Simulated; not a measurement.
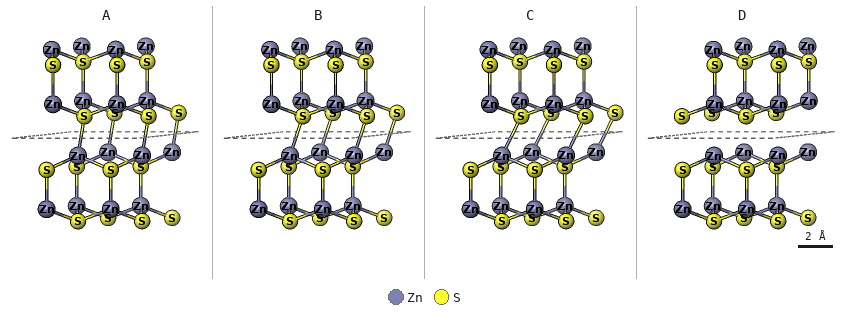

A scan of solid ZnS (R3m) along one coordinate. The picture is a ball-and-stick view of the layers on both sides of the dashed plane, seen from the side, nearly along that plane.

Theory: DFT PBE, scalar-relativistic, plane waves, PAW. (plane-wave cutoff 420 eV; k-point mesh 8 × 8 × 2; occupations gaussian; smearing width 0.05 eV; no spin polarisation). Energies (free energies at the smearing named) are counted from the relaxed crystal.

> What is being scanned?

The crystal above a cut along the (0 0 −1) plane of the conventional cell (between a plane of Zn below and one of S above, 2.36 Å apart) is slid rigidly by fractions of an in-plane lattice vector 3.85 Å long (a generalised stacking fault). In the frames the slip is 0.10 (A), 0.20 (B), 0.30 (C), 0.50 (D). One cut stands in each cell, which starts 18.9 Å high; nothing is relaxed, and the dashed outline marks the cut. Their energies are 58 mJ/m², 239 mJ/m², 522 mJ/m², 933 mJ/m².

Cost: 6 of the runs behind this (PBE single point; inputs of 12 atoms) needed 33 to 55 s of wall time each (median 43 s), on 2 threads of Intel Xeon Platinum 8259CL (Skylake/Cascade Lake). The hosts were shared, so the times are rough. The program was a development build.
